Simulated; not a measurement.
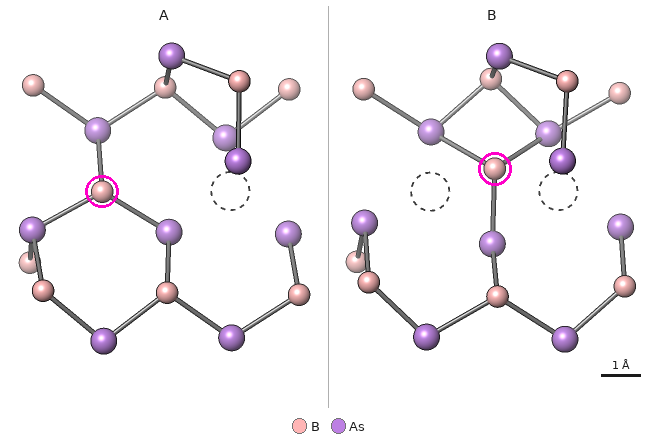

A vacancy jump of boron in BAs (P6_3mc phase), in a cell of charge −3 (on a uniform background) with 15 atoms, whose images lie 6.5 Å apart. One frame is the relaxed vacancy; in the other the neighbouring B atom (ringed) was set half-way along its jump of 3.35 Å and all atoms were relaxed in the symmetry of that start. Dashed circles mark empty sites. The picture is a ball-and-stick view of the slice 3.8 Å thick through the jump, out to 4.9 Å from its middle, seen across the jump.

These are results of an electronic-structure code, DFT PBEsol, scalar-relativistic, plane waves, PAW, not measurements. (plane-wave cutoff 420 eV; k-point mesh 4 × 4 × 4; occupations gaussian; smearing width 0.05 eV; no spin polarisation; atoms relaxed in a fixed cell; force threshold 0.02 eV/Å).

### What does the half-way point cost?

Frame B is the half-way start after relaxation. It lies 2.37 eV above the relaxed vacancy. The atom stays half-way, bowed 0.55 Å off the straight line. The symmetry of the start was kept and can hold it there, so for a path with one hump at the middle this is the barrier or an upper bound to it. There it has 3 As as nearest neighbours, the closest at 1.98 Å. Both cells are metallic on the mesh.

Limits of the set-up: the periodic images lie only 6.5 Å apart, so the values are limited by the cell's size; the cell is charged, on a uniform background, and energies carry no finite-size correction.

Run times: of two of the runs behind this (PBEsol relaxation; inputs of 15 atoms), the shorter took 93 s of wall time and the longer 2.2 min, on 4 threads of Arm Neoverse V1. Launch command: `dft run input.yaml --threads 4 --pin off --max-ram 9216MiB --backend cpu --events-out ev --progress --plain --runs-dir out`. The hosts were shared, and the program was a development build.
